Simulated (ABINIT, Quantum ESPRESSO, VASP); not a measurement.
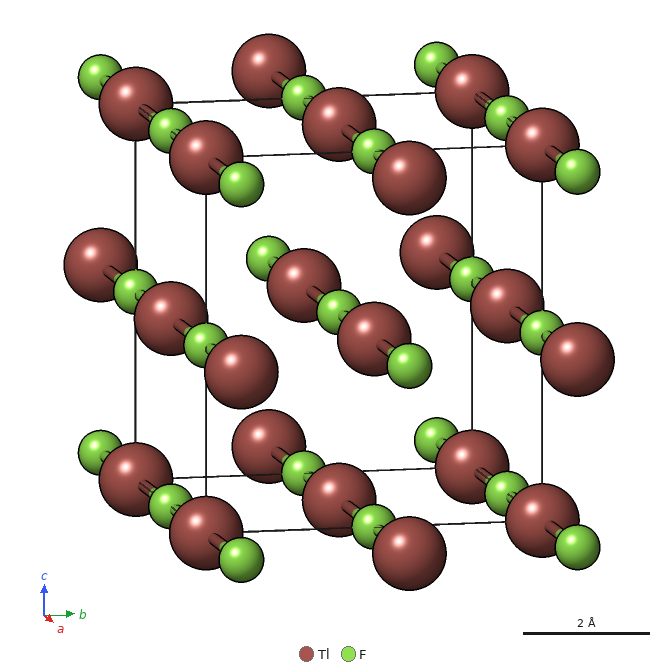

TlF, space group Fmmm (No. 69), a = 5.180 Å, b = 5.495 Å, c = 6.080 Å, α = 90.00°, β = 90.00°, γ = 90.00°. A ball-and-stick rendering, viewed slightly off an axis. Atoms at the boundary of the conventional unit cell (the box) are drawn once for each face, edge or corner they touch. The bonded neighbours beyond the faces are included. The cell is a structure as deposited in the Crystallography Open Database.

One fixed geometry in three programs or potential sets. Alike in all runs: functional PBE; k mesh 8 × 8 × 8 on the run's cell of 2 atoms; occupations fermi-dirac, width 0.05 eV; no spin polarisation; no spin-orbit coupling.

```tsv
program	gap (eV)	pressure (GPa)
VASP (PBE potentials, release 64 Tl_d, F)	1.93	3.6
ABINIT (JTH PAW PBE v2.0)	1.93	3.6
Quantum ESPRESSO (SSSP 1.3 efficiency)	?	?
```

What does Quantum ESPRESSO (SSSP 1.3 efficiency) give?

A gap of 1.94 eV and a pressure of 3.5 GPa. The other rows span 1.93 to 1.93 eV and 3.6 to 3.6 GPa.

Is this cell larger or smaller than the equilibrium cell of this functional?

Smaller: all pressures given are positive (3.5 to 3.6 GPa), so its volume would grow.

Gaps are the least found on the k-mesh, which can miss the band edges. Plane-wave pressures hold the error of each finite cutoff.

Caveat: spin-orbit coupling is left out, which shifts the gaps of compounds of heavy elements.

Wall times with 2 atoms in the input: PBE single point in Quantum ESPRESSO, 66 s on one thread of Arm Neoverse V1. Each time covers all that its run computed. The hosts were shared, so the times are rough. Quantum ESPRESSO was version 7.5.
